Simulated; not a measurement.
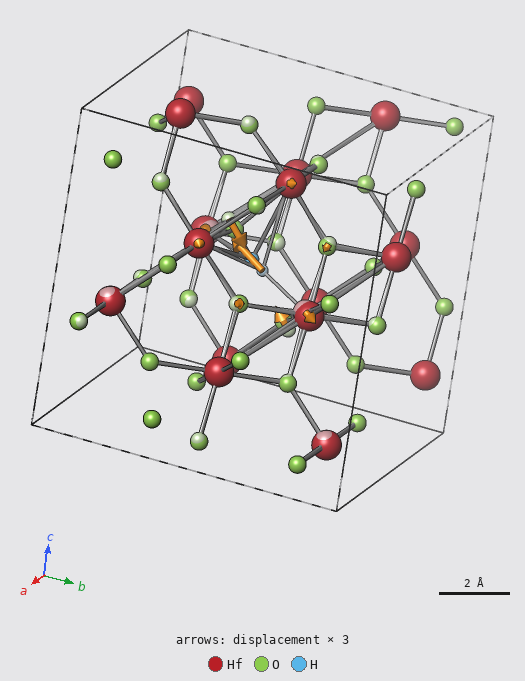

A relaxation of a defect cell of composition Hf16HO32 (cell charge +1). The starting structure is drawn faded, the final one solid; orange arrows show the displacements, magnified 3 times.

Style: ball-and-stick. Shown: the cell of the calculation (origin shifted), slightly off an axis.

Case: H interstitial, charge +1, atoms relaxed at the host's cell.

These are results of an electronic-structure code, DFT PBEsol, scalar-relativistic, plane waves, PAW, not measurements. Set-up: plane-wave cutoff 420 eV; k-point mesh 2 × 2 × 2; occupations gaussian; smearing width 0.01 eV; mesh shifted by (0.5, 0.5, 0.5); no spin polarisation; atoms relaxed in a fixed cell; force threshold 0.025 eV/Å; at most 45 steps.

What happened in the run?

Answer. The largest move is that of the H atom, 0.49 Å along [−2 −3 1]. By element the largest moves are H 0.49 Å, O 0.34 Å, Hf 0.17 Å. The cell stays as it was. Some distances before and after: H–O 1.759 → 0.997 Å, H–Hf 2.037 → 2.692 Å, H–Hf 2.778 → 2.476 Å, Hf–O 2.122 → 2.255 Å. New near contacts form, among them: H–O (1.76 → 1.00 Å). Near contacts open, among them: H–Hf (2.04 → 2.69 Å). Among the angles between lasting bonds that change: Hf–O–Hf 125.9° → 133.3°, Hf–O–Hf 133.0° → 127.2°, Hf–O–Hf 102.8° → 108.4°. Over 7 accepted moves (8 points after the start) the energy falls by 3.269 eV per cell of the calculation. Largest force component: 3.4 eV/Å at the start, 0.017 eV/Å at the end. The line search rejected the trial step at point 3 of the run, counted from 0. Cost: 6.6 min on 4 threads of AMD EPYC 7B13 (Zen 3) (shared host), peak memory 4.1 GiB.

Limits of the set-up: the cell is charged, on a uniform background, and energies carry no finite-size correction.
